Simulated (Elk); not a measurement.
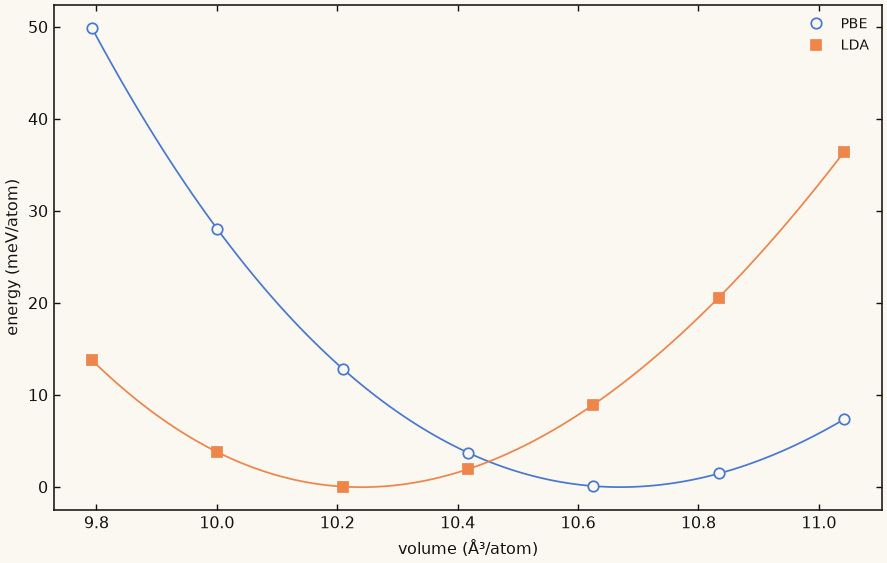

Calculation (Elk 11.2.3 (patched build)): all-electron LAPW DFT, no spin polarisation; energies at scaled volumes of the given cell, shape and fractions fixed, counted from the fit's minimum, third-order Birch-Murnaghan fit. All runs: no spin polarisation.

k mesh 10×10×10; occupations Fermi–Dirac; smearing width 0.05 eV; potentials APW+lo converged.

**Figure.** Energy against volume, with one curve for each functional, for AlN (space group F-43m).

The fitted equilibrium volumes, smallest first, are LDA 10.24, PBE 10.67 Å³/atom. The fitted bulk moduli, smallest first, are PBE 192.6, LDA 210.4 GPa.

Run times: of two timed runs behind this (inputs of 2 atoms), the shorter took 13 min of wall time and the longer 28 min, on 2 threads of AMD EPYC 9R45 (Zen 5) or Arm Neoverse V1. The hosts were shared with other jobs, which can slow a run.
